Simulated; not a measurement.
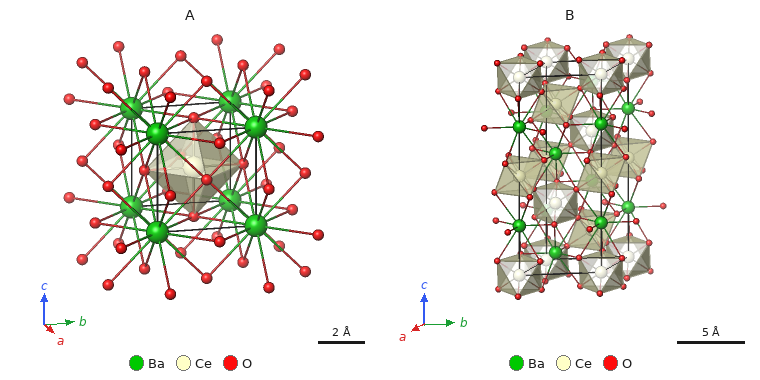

Two structures of BaCeO₃, each relaxed to rest (conventional cells in solid outline, small ones repeated, not to one scale). Method: DFT PBE, scalar-relativistic, plane waves, PAW, without spin polarisation (spin-restricted runs, not always the ground states).

**Which structures are these?**

A: cubic perovskite, Pm-3m. B: 30 atoms a cell on a rhombohedral (trigonal R) lattice, R-3c.

**What is the energy order of the two?**

B is lower, by 46 meV/atom at this level of theory (energies at zero smearing). Volumes: A 17.8, B 17.4 Å³/atom.

One or both may be structure types tried for this composition rather than known phases.

Run times: of two timed runs behind this (PBE elastic-constant), the shorter took 18 s of wall time and the longer 12 min, on 4 threads of AMD EPYC (Zen 3) or Intel Xeon Platinum 8259CL (Skylake/Cascade Lake). Shared hosts; development build.
